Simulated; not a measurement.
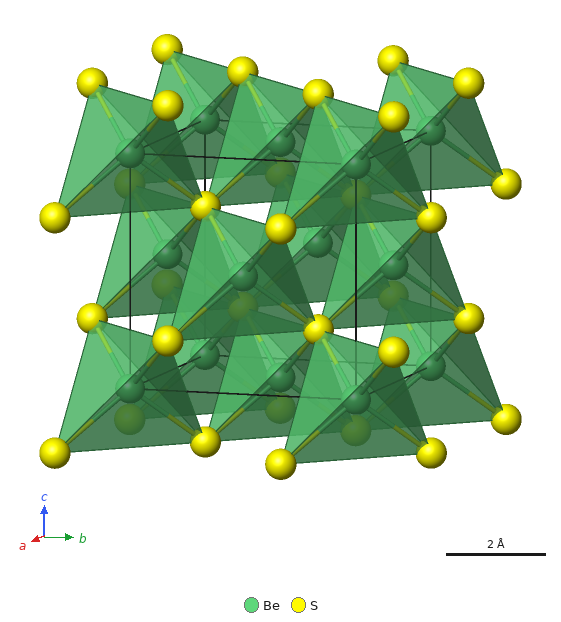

The starting structure (polyhedral view of the cell 4 times as large as that of the calculation, set on its symmetry axes, seen slightly off an axis; polyhedra are completed across the faces of the cell).

## Geometry relaxation, with input and output: BeS

The run: geometry relaxation of BeS (F-43m, 2 atoms in the cell). Method and program: DFT PBE, scalar-relativistic, plane waves, PAW, no spin polarisation.

The structure derives from an entry of the Crystallography Open Database.

Output
```
Engine: dft, aarch64-unknown-linux-gnu
Pseudopotentials: kind: paw
Pseudopotential: Be, paw, valence charge 2, recommended cutoff 420 eV (normal), Be.paw
Pseudopotential: S, paw, valence charge 6, recommended cutoff 420 eV (normal), S.paw
Functional definition: PBE
  parameter kappa = 0.804
  parameter beta = 0.06672455060314922
  exchange = pbe_x(kappa = kappa, mu = beta*pi^2/3)
  correlation = pbe_c(beta = beta)
Crystal: 2 atoms, lattice volume = 28.521 Å³
Basis set: ecut = 420 eV, 537 PW (Γ), exchange–correlation on 48×48×48 points (8 copies of the dense FFT grid, shifted against one another)
Bands: 8, of which v1, the nominal top of the filled ones, is band 4 counted from 1 (3 counted from 0)
Symmetry: 24 space group operations
Space group: F-43m (ITA 216), of the structure as read, at distance tolerance 3.1e-5 Å
k-points: 29 of 512 (time reversal used)
Non-local potential: Be, projectors of the file, l = 0: 2, l = 1: 2, l = 2: 1
Non-local potential: S, projectors of the file, l = 0: 2, l = 1: 2, l = 2: 2
PAW form: soft (Blöchl's): semilocal exchange-correlation on the pseudo side does not see the compensation charge
PAW one-centre angular grid: Be, 110 points (default); XC on 64 Gauss nodes
PAW one-centre angular grid: S, 110 points (default); XC on 64 Gauss nodes
Initial density: superposition of atomic densities (neutral atoms: chi_scale 0, normalization atom), corrected by the library's trained network
Initial wavefunctions: pseudopotential atomic-orbital guess
Functional: x = pbe(κ = 0.804, μ = 0.2195149727645171), c = pbe(β = 0.06672455060314922)
SCF iter   1: F=—  HF=-996.963646 eV  |F-HF|=—  |Δ(HF+E_count)|=         —  Δρ=7.58e-4  dr2=1.58e-4  ethr=1.77e-3  ⟨swp⟩=5.6  Hψ=1929  notcnv=0
preconditioner: auto → none  [insulator: Δε(μ)=3.109 eV  Ē_g=12.793 eV  σ=0.020 eV  W_gap=1.00  n_scr=0 (ndim 8)  ℏωp=19.7 eV  f_vac=0.000  D(μ)=0.00/eV (n_scr^D=0)  ε∞_Penn≈3.4]
SCF iter   2: F=—  HF=-996.963190 eV  |F-HF|=—  |Δ(HF+E_count)|=   4.56e-4  Δρ=4.91e-4  dr2=6.75e-5  ethr=1.98e-6  ⟨swp⟩=2.2  Hψ=654  notcnv=0
SCF iter   3: F=—  HF=-996.963223 eV  |F-HF|=—  |Δ(HF+E_count)|=   3.33e-5  Δρ=1.76e-4  dr2=3.86e-6  ethr=8.43e-7  ⟨swp⟩=2.3  Hψ=339  notcnv=0
SCF iter   4: F=—  HF=-996.963255 eV  |F-HF|=—  |Δ(HF+E_count)|=   3.21e-5  Δρ=5.73e-5  dr2=6.83e-7  ethr=4.82e-8  ⟨swp⟩=2.2  Hψ=343  notcnv=0
iter 5 did not close the SCF: its close was put off for the readings that it lacked (scf_convergence_deferred on its scf_iter line)
SCF iter   5: F=-996.963258 eV  HF=-996.963258 eV  |F-HF|=8.50e-9  |Δ(HF+E_count)|=   3.35e-6  Δρ=1.24e-5  dr2=5.04e-8  ethr=8.54e-9  ⟨swp⟩=2.5  Hψ=334  notcnv=0
SCF iter   6: F=-996.963258 eV  HF=-996.963258 eV  |F-HF|=5.23e-10  |Δ(HF+E_count)|=   1.13e-8  Δρ=1.63e-6  dr2=9.01e-10  ethr=6.30e-10  ⟨swp⟩=5.1  Hψ=1165  notcnv=0
SCF 1 converged in 6 iterations: F = -996.963258 eV  dr2 = 9.01e-10
  greatest PAW one-centre occupation: 0.849 electrons in one spin orbital (limit 2), on the S atom at site 1 (counted from 0), in its partial waves of l = 0
relax step   1: F+E_penalty+E_count = -996.96325840 eV  Δ(F+E_penalty+E_count) = +0.000e0 eV  max|allowed force component| = 1.764e-16 eV/Å  Δτ_max = 0.0000 Å  P = +1.545 GPa  Ω = 28.521 Å³  (6 SCF iters, dr2 threshold 1.00e-7 eV, accepted)
Crystal: 2 atoms, lattice volume = 28.787 Å³
Initial density: handed on by an earlier stage of this run
Initial wavefunctions: those handed on with the density
iter 1 solved again at ethr=2.63e-6 eV; its pass at ethr=3.10e-3 eV (dr2=2.11e-4 eV) is discarded
SCF iter   1: F=—  HF=-996.965094 eV  |F-HF|=—  |Δ(HF+E_count)|=         —  Δρ=7.25e-4  dr2=2.06e-4  ethr=2.63e-6  ⟨swp⟩=1.4  Hψ=1911  notcnv=0
preconditioner: auto → none  [insulator: Δε(μ)=3.132 eV  Ē_g=12.739 eV  σ=0.020 eV  W_gap=1.00  n_scr=0 (ndim 8)  ℏωp=19.6 eV  f_vac=0.000  D(μ)=0.00/eV (n_scr^D=0)  ε∞_Penn≈3.4]
SCF iter   2: F=—  HF=-996.965039 eV  |F-HF|=—  |Δ(HF+E_count)|=   5.51e-5  Δρ=2.64e-4  dr2=2.86e-5  ethr=2.58e-6  ⟨swp⟩=1.0  Hψ=232  notcnv=0
SCF iter   3: F=—  HF=-996.965051 eV  |F-HF|=—  |Δ(HF+E_count)|=   1.14e-5  Δρ=5.20e-5  dr2=7.04e-7  ethr=3.57e-7  ⟨swp⟩=2.0  Hψ=348  notcnv=0
SCF iter   4: F=-996.965051 eV  HF=-996.965051 eV  |F-HF|=5.69e-8  |Δ(HF+E_count)|=   1.70e-8  Δρ=1.76e-5  dr2=5.61e-8  ethr=2.50e-9  ⟨swp⟩=9.0  Hψ=1648  notcnv=0
SCF 2 converged in 4 iterations: F = -996.965051 eV  dr2 = 5.61e-8
relax step   2: F+E_penalty+E_count = -996.96505076 eV  Δ(F+E_penalty+E_count) = -1.792e-3 eV  max|allowed force component| = 8.327e-17 eV/Å  Δτ_max = 0.0000 Å  P = +0.643 GPa  Ω = 28.787 Å³  energy of the carried Pulay correction = -1.768e-5 eV  (4 SCF iters, dr2 threshold 2.00e-7 eV, accepted)
Crystal: 2 atoms, lattice volume = 28.979 Å³
iter 1 solved again at ethr=1.35e-6 eV; its pass at ethr=3.10e-3 eV (dr2=1.08e-4 eV) is discarded
SCF iter   1: F=—  HF=-996.965444 eV  |F-HF|=—  |Δ(HF+E_count)|=         —  Δρ=5.13e-4  dr2=1.05e-4  ethr=1.35e-6  ⟨swp⟩=1.4  Hψ=1910  notcnv=0
preconditioner: auto → none  [insulator: Δε(μ)=3.146 eV  Ē_g=12.699 eV  σ=0.020 eV  W_gap=1.00  n_scr=0 (ndim 8)  ℏωp=19.5 eV  f_vac=0.000  D(μ)=0.00/eV (n_scr^D=0)  ε∞_Penn≈3.4]
SCF iter   2: F=—  HF=-996.965434 eV  |F-HF|=—  |Δ(HF+E_count)|=   9.33e-6  Δρ=1.88e-4  dr2=1.49e-5  ethr=1.32e-6  ⟨swp⟩=1.0  Hψ=232  notcnv=0
SCF iter   3: F=—  HF=-996.965432 eV  |F-HF|=—  |Δ(HF+E_count)|=   2.03e-6  Δρ=3.88e-5  dr2=3.90e-7  ethr=1.86e-7  ⟨swp⟩=2.1  Hψ=349  notcnv=0
SCF iter   4: F=-996.965432 eV  HF=-996.965432 eV  |F-HF|=3.35e-8  |Δ(HF+E_count)|=   2.62e-8  Δρ=1.31e-5  dr2=3.17e-8  ethr=2.50e-9  ⟨swp⟩=9.0  Hψ=1633  notcnv=0
SCF 3 converged in 4 iterations: F = -996.965432 eV  dr2 = 3.17e-8
  greatest PAW one-centre occupation: 0.848 electrons in one spin orbital (limit 2), on the S atom at site 1 (counted from 0), in its partial waves of l = 0
relax step   3: F+E_penalty+E_count = -996.96543245 eV  Δ(F+E_penalty+E_count) = -3.817e-4 eV  max|allowed force component| = 5.551e-17 eV/Å  Δτ_max = 0.0000 Å  P = +0.015 GPa  Ω = 28.979 Å³  energy of the carried Pulay correction = -3.038e-5 eV  (4 SCF iters, dr2 threshold 2.00e-7 eV, accepted)
Initial wavefunctions: pseudopotential atomic-orbital guess (no wavefunctions were taken with the density)
iter 1 solved again at ethr=8.38e-7 eV; its pass at ethr=3.10e-3 eV (dr2=6.70e-5 eV) is discarded
SCF iter   1: F=—  HF=-996.965444 eV  |F-HF|=—  |Δ(HF+E_count)|=         —  Δρ=1.45e-5  dr2=3.24e-8  ethr=8.38e-7  ⟨swp⟩=2.3  Hψ=2545  notcnv=0
eigensolver tolerance schedule: the retry pair's looser diagonalisation over-reported the residual by 2065.73 of it (diagonalisation noise at 1.26 of the residual, at the tolerance the schedule requests for it); recorded, not acted on — ethr = c·dr2/N_el stays at c = 1.0e-1
preconditioner: auto → none  [insulator: Δε(μ)=3.145 eV  Ē_g=12.698 eV  σ=0.020 eV  W_gap=1.00  n_scr=0 (ndim 8)  ℏωp=19.5 eV  f_vac=0.000  D(μ)=0.00/eV (n_scr^D=0)  ε∞_Penn≈3.4]
SCF iter   2: F=—  HF=-996.965461 eV  |F-HF|=—  |Δ(HF+E_count)|=   1.69e-5  Δρ=8.03e-6  dr2=9.36e-9  ethr=4.05e-10  ⟨swp⟩=2.1  Hψ=354  notcnv=0
SCF iter   3: F=—  HF=-996.965461 eV  |F-HF|=—  |Δ(HF+E_count)|=   2.93e-8  Δρ=1.08e-6  dr2=3.30e-10  ethr=1.17e-10  ⟨swp⟩=2.5  Hψ=345  notcnv=0
SCF iter   4: F=—  HF=-996.965461 eV  |F-HF|=—  |Δ(HF+E_count)|=  1.53e-11  Δρ=4.55e-7  dr2=3.34e-11  ethr=4.13e-12  ⟨swp⟩=2.0  Hψ=323  notcnv=0
SCF iter   5: F=-996.965461 eV  HF=-996.965461 eV  |F-HF|=1.25e-12  |Δ(HF+E_count)|=  1.78e-11  Δρ=9.09e-8  dr2=2.91e-12  ethr=1.00e-12  ⟨swp⟩=5.1  Hψ=816  notcnv=0
SCF 4 converged in 5 iterations: F = -996.965461 eV  dr2 = 2.91e-12
relax step   4: F+E_penalty+E_count = -996.96546124 eV  Δ(F+E_penalty+E_count) = -2.878e-5 eV  max|allowed force component| = 4.857e-17 eV/Å  Δτ_max = 0.0000 Å  P = +0.017 GPa  Ω = 28.979 Å³  stress off target by 1.70e-2 GPa  SCF on the basis re-selected at this cell (its energy is not comparable with the rows above)  (5 SCF iters)
```

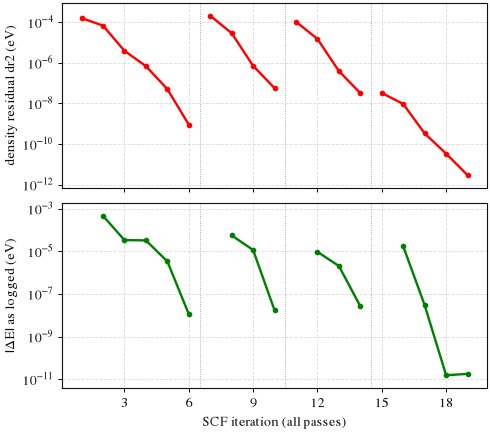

Convergence of the self-consistent field: density residual dr2 and size of the energy change against the SCF iteration. The dotted lines part the SCF passes of the relaxation: geometry steps, rejected trials and re-solves on a re-selected basis. The passes take 6, 4, 4 and 5 iterations.

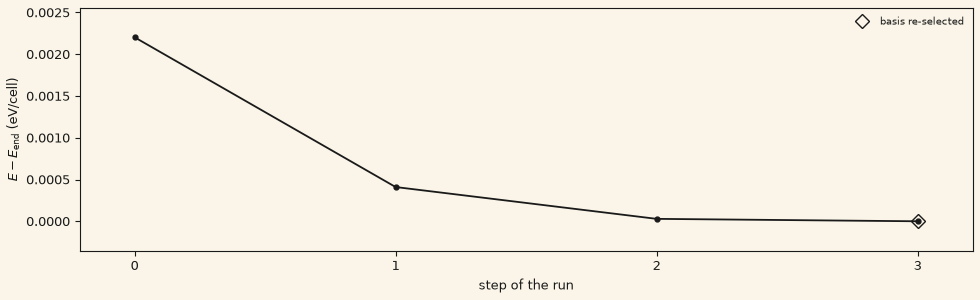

Progress of the relaxation, step by step (the first geometry is step 0 here and step 1 in the log).

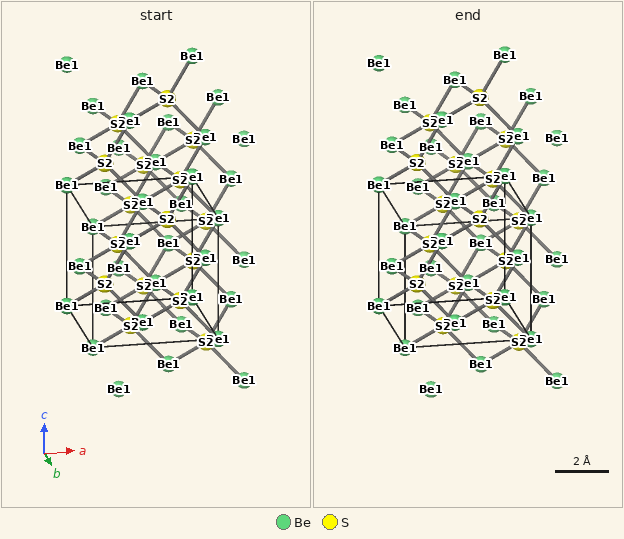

Before (left) and after (right) the relaxation, at one scale (ball-and-stick view of the cell 4 times as large as that of the calculation, set on its symmetry axes, repeated 1 × 2 × 2, seen at an oblique angle). After 2 geometry steps the energy has fallen by 2.2 meV per cell of the calculation. All forces vanish by symmetry, so only the cell relaxes. Pressure: 1.55 GPa at the start and 0.02 GPa at the end. The atoms keep their places relative to the cell (all moves are under 0.005 Å). The volume changes by +1.6 %, with a = b = c 4.850 → 4.876 Å (+0.5 %). Among the contacts that change: Be1–S2 2.100 → 2.111 Å. The space group stays F-43m (No. 216). A last SCF at the same geometry on a re-selected plane-wave basis shifts the energy by next to nothing (0.0 meV per cell of the calculation). (Atoms are counted from 1 in the order of the input.)

```
basis re-selected at this cell: Δ(F+E_penalty+E_count) = -2.878e-5 eV, ΔP = +0.002 GPa vs the last step (what re-selecting the basis moved, of the pressure what is left beyond the Pulay correction that the steps carried, after the strain that the cell walked since its last selection, with what the two solves' SCF thresholds leave and, on support functions, any second-order correction that the steps lacked; it is no measure of the basis error at this ecutwfc). This SCF's stress stands 1.70e-2 GPa from its target on what of the cell is left free (relax.cell.stress_tol is 5.00e-2 GPa) and its largest allowed force component is 4.86e-17 eV/Å (relax.f_tol is 5.00e-3 eV/Å): within both
SCF converged after 5 iterations
Free energy (F): -996.965461 eV
Harris-Foulkes:  -996.965461 eV  (|F-HF|=1.25e-12)
Internal energy: -996.965461 eV  (E = F + TS)
E sigma→0 (E₀):  -996.965461 eV
Fermi energy:    6.730319 eV
--- Per-component energies (eV) ---
  E_band       = 0.479289
  E_kinetic    = 127.856178
  E_local      = -117.432285  (includes V_loc(G=0)·N_el)
  E_nonlocal   = 32.722338
  E_hartree    = 36.169790
  E_xc         = -117.136823
  E_vxc        = -108.607082  (∫ρ·V_xc dr)
  E_paw        = -659.918364  (= ΣΔE_a)
  E_vpaw       = -6.399453  (= ΣTr[D̂ρ^β])
  E_aug_tail   = 0.000001  (compensation charges beyond the density's cutoff)
  E_ewald      = -299.226297
  E_smearing   = -0.000000  (= −TS)
  E_closure    = 0.000000  (closes the sum)
  Σ components = -996.965461   (vs F -996.965461, Δ=0.00e0)
--- Forces (eV/Å), atoms counted from 1 ---
  atom   1  Be    -0.00000000     0.00000000     0.00000000
  atom   2  S      0.00000000     0.00000000     0.00000000
  max |Σ_I F_I| component: 1.62e-16 eV/Å
--- Stress (GPa, compression-positive) ---
        0.017014      -0.000000      -0.000000
       -0.000000       0.017014       0.000000
       -0.000000      -0.000000       0.017014
  P = ⅓ Tr σ = 0.0170 GPa (0.170 kbar)
--- Band table (eV; the first three rows and the last of 29) ---
  k-point 0: bands = ["-8.4276", "5.1579", "5.1579", "5.1579", "10.8160", "10.8160", "10.8160", "10.9110"]
  k-point 1: bands = ["-8.2541", "3.9759", "4.9638", "4.9638", "10.7150", "11.1637", "11.1637", "12.2063"]
  k-point 2: bands = ["-7.7771", "1.9067", "4.5751", "4.5751", "10.6541", "11.6992", "11.6992", "14.3013"]
  k-point 28: bands = ["-6.2819", "0.9656", "1.3742", "1.8887", "11.6042", "13.2240", "13.5271", "13.8926"]
--- Relaxed structure (3 steps of the walk, 3 accepted, 1 SCFs on fresh bases) ---
  F+E_penalty+E_count = -996.96546124 eV   max|allowed force component| = 4.857e-17 eV/Å   (the final SCF, on the basis selected at the relaxed cell)
  cell:  # Å, volume = 28.9793 Å³
    - [2.140056253816148e-33, 2.4379189074680587, 2.4379189074680587]
    - [2.4379189074680587, 1.936241372500324e-33, 2.4379189074680587]
    - [2.4379189074680587, 2.4379189074680587, 3.261038101053177e-33]
  atoms:
    - { symbol: Be, position: [-1.0258389738145066e-34, -4.963736970070201e-35, -2.150952687030418e-34] }
    - { symbol: S, position: [0.75, 0.75, 0.75] }
```

Trajectory as extended XYZ (Å, eV, eV/Å), 4 frames, from step=1 to step=4
```
2
Lattice="0.0000 2.4250 2.4250 2.4250 0.0000 2.4250 2.4250 2.4250 0.0000" Properties=species:S:1:pos:R:3:forces:R:3 step=1 energy=-996.96326 pressure_GPa=1.55
Be    0.0000    0.0000    0.0000    0.0000   0.0000   0.0000
S     3.6375    3.6375    3.6375    0.0000   0.0000   0.0000
2
Lattice="0.0000 2.4325 2.4325 2.4325 0.0000 2.4325 2.4325 2.4325 0.0000" Properties=species:S:1:pos:R:3:forces:R:3 step=2 energy=-996.96505 pressure_GPa=0.64
Be    0.0000    0.0000    0.0000    0.0000   0.0000   0.0000
S     3.6488    3.6488    3.6488    0.0000   0.0000   0.0000
2
Lattice="0.0000 2.4379 2.4379 2.4379 0.0000 2.4379 2.4379 2.4379 0.0000" Properties=species:S:1:pos:R:3:forces:R:3 step=3 energy=-996.96543 pressure_GPa=0.01
Be    0.0000    0.0000    0.0000    0.0000   0.0000   0.0000
S     3.6569    3.6569    3.6569    0.0000   0.0000   0.0000
2
Lattice="0.0000 2.4379 2.4379 2.4379 0.0000 2.4379 2.4379 2.4379 0.0000" Properties=species:S:1:pos:R:3:forces:R:3 step=4 energy=-996.96546 pressure_GPa=0.02
Be    0.0000    0.0000    0.0000    0.0000   0.0000   0.0000
S     3.6569    3.6569    3.6569    0.0000   0.0000   0.0000
```

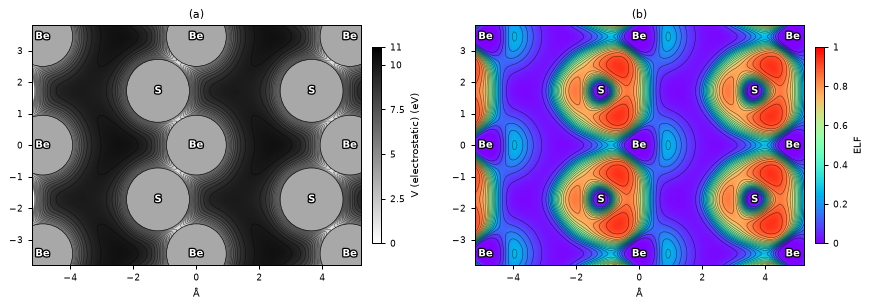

(a) electrostatic potential (local pseudopotential plus Hartree) felt by an electron; (b) electron localisation function on the (101) plane of the conventional cell. Grey discs, where drawn, cover atomic cores. The section cuts through Be and S sites. Be–S (2.11 Å): the ELF peaks at about 0.95 between the atoms, which marks a shared but strongly polarised pair. Outside the cores the potential energy rises away from the atoms and is highest about 2.1 Å from the nearest atoms; outside the discs it spans about 10 eV, and its zero is arbitrary. The fields are those of the smooth PAW valence density.

The run was set up as follows.

Input file
```yaml
crystal:
  lattice:
    - [0.0, 2.425, 2.425]
    - [2.425, 0.0, 2.425]
    - [2.425, 2.425, 0.0]
  atoms:
    - { symbol: Be, position: [0.0, 0.0, 0.0] }
    - { symbol: S, position: [0.75, 0.75, 0.75] }
basis:
  ecutwfc: 420
kpoints:
  mp_grid: { grid: [8, 8, 8] }
hamiltonian:
  xc: pbe
scf:
  occupations: { method: gaussian, width: 0.02 }
output:
  forces: true
  stress: true
  eigenvalues: true
  write_density: true
  write_potential: true
  elf: true
  volumetric_format: npy
relax:
  adjacent_minimum: "off"
  f_tol: 0.005
  max_steps: 80
  cell: { stress_tol: 0.05 }
```

Launched with:
```bash
dft run input.yaml --threads 4 --pin off --max-ram 9216MiB --backend cpu --events-out ev --progress --plain --runs-dir out
```

Summary

- outcome: converged
- space group (tolerance 0.01 Å): F-43m (216)
- electrons treated: 8
- free energy: −996.9655 eV
- Fermi energy: 6.730 eV
- gap on the k-point mesh: 3.14 eV
- pressure: 0.02 GPa
- final volume: 28.98 Å³
- largest force (length of the vector) at the end: under 0.001 eV/Å
- final cell: a = 3.448 Å, b = 3.448 Å, c = 3.448 Å, α = 60.00°, β = 60.00°, γ = 60.00°
- hardware: 4 threads of Arm Neoverse V1, 24 GiB of memory available, shared host
- wall time: 1.3 s (CPU time 4.2 s)
- peak memory: 0.29 GiB
